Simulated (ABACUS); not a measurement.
**W: 7 runs along one coordinate**

System: W (1 atom in the cell).
Method: Kohn-Sham DFT of a periodic cell, PBEsol, PseudoDojo NC SR 0.4.1 PBEsol standard, no spin polarisation (ABACUS 3.10.1).

The 7 runs differ only in the geometry, by an even scaling of the cell at fixed fractional positions. The structure derives from an entry of the Crystallography Open Database.

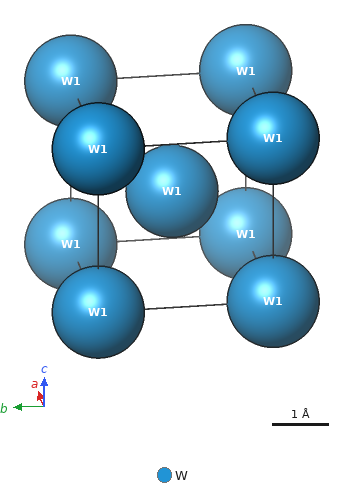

Figure 1. The structure of run 4 (spheres-only view of the cell 2 times as large as that of the calculation, set on its symmetry axes, seen at an oblique angle; atoms are numbered from 1 in the order of the input). An atom can appear more than once, as a periodic image.

**Input of run 4**
```
INPUT_PARAMETERS
suffix              W
calculation         scf
basis_type          pw
pseudo_dir          ./
symmetry            1
dft_functional      pbesol
ecutwfc             74
pseudo_rcut         7
nspin               1
nbands              11
ks_solver           dav
smearing_method     fd
smearing_sigma      0.00367493
scf_thr             1e-08
scf_nmax            100
mixing_type         broyden
mixing_beta         0.7
cal_force           1
cal_stress          1
kpar                4
```

**File STRU of run 4**
```
ATOMIC_SPECIES
W 183.8400 W.upf

LATTICE_CONSTANT
1.8897261246

LATTICE_VECTORS
-1.5823450000 1.5823450000 1.5823450000
1.5823450000 -1.5823450000 1.5823450000
1.5823450000 1.5823450000 -1.5823450000

ATOMIC_POSITIONS
Direct

W
0.0
1
0.0000000000 0.0000000000 0.0000000000 1 1 1
```

**File KPT of run 4**
```
K_POINTS
0
Gamma
12 12 12 0 0 0
```

Command:
```bash
OMP_NUM_THREADS=1 mpirun -np 4 abacus > log
```

Run 5 differs from it as follows:
```diff
--1.5823450000 1.5823450000 1.5823450000
-1.5823450000 -1.5823450000 1.5823450000
-1.5823450000 1.5823450000 -1.5823450000
+-1.5928244114 1.5928244114 1.5928244114
+1.5928244114 -1.5928244114 1.5928244114
+1.5928244114 1.5928244114 -1.5928244114
```

**Results, with one run withheld**

| run | volume per atom (Å³) | free energy per atom, from the lowest run given (meV) | pressure (GPa) |
| --- | --- | --- | --- |
| 1 | 14.897 | 44.09 | 18.57 |
| 2 | 15.214 | 15.11 | 10.76 |
| 3 | 15.531 | 0.86 | 3.67 |
| 4 | 15.848 | 0.00 | −2.77 |
| 5 | 16.165 | ? | ? |
| 6 | 16.482 | 33.56 | −13.92 |
| 7 | 16.798 | 65.85 | −18.71 |

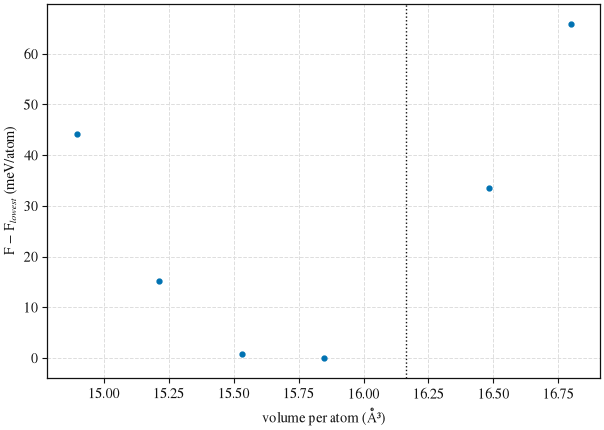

Figure 2. Free energy per atom of the runs given; the dotted line marks run 5.

Estimate the energy of run 5 from the others.

A cubic polynomial in V^(−2/3) (the Birch–Murnaghan form), fitted to the 6 runs given, misses them by at most 0.02 meV per atom. With x = V^(−2/3) − 0.15901 Å⁻², it reads F = −0.96506 − 1129.5 x + 1.3777e+06 x² − 1.2207e+06 x³ (meV per atom). At run 5 it gives 11.25 meV per atom, and the run itself gives 11.27. The slope of the fit gives a pressure −dF/dV of −8.58 GPa there, and the run prints −8.61 GPa. The fit has its minimum at 15.710 Å³ per atom, where V d²F/dV² gives 317 GPa: the bulk modulus at this level, since symmetry fixes the shape and the positions.

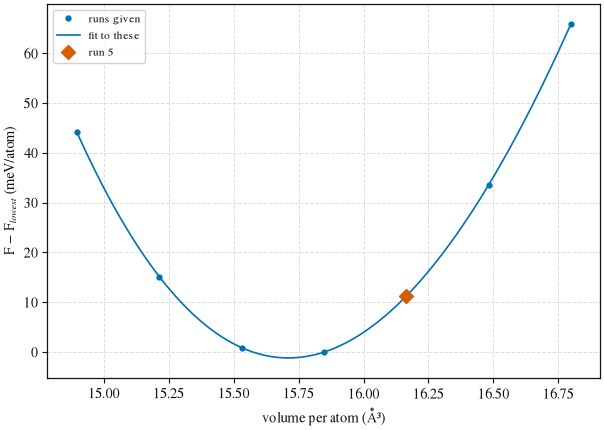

Figure 3. The fit and the withheld run.

**Some lines of the output (run 5)**
```
[...]
                          Volume (Bohr^3) = 109.084
                             Volume (A^3) = 16.1645
 E_Fermi        1.6354009328         22.2507712012
 E_Fermi        1.5998710595         21.7673624744
 E_Fermi        1.6009048172         21.7814274698
 E_Fermi        1.6006760091         21.7783143754
 E_Fermi        1.6006157220         21.7774941274
 E_KS(sigma->0) -151.6619590877      -2063.4668134353
 E_Fermi        1.6006029979         21.7773210077
 final etot is -2063.4691169 eV
 EFERMI = 21.777321008 eV
 TOTAL-PRESSURE: -86.140150 KBAR
 !FINAL_ETOT_IS -2063.4691169114730656 eV
```

Notes: Spin–orbit coupling is left out, which matters for W.

Timing: 7 timed runs behind this (PBEsol equation of state) took 4.4 to 6.9 s of wall time each (median 5.1 s), on 4 MPI ranks of Intel Xeon Platinum 8488C (Sapphire Rapids). The hosts were shared with other jobs, which can slow a run.
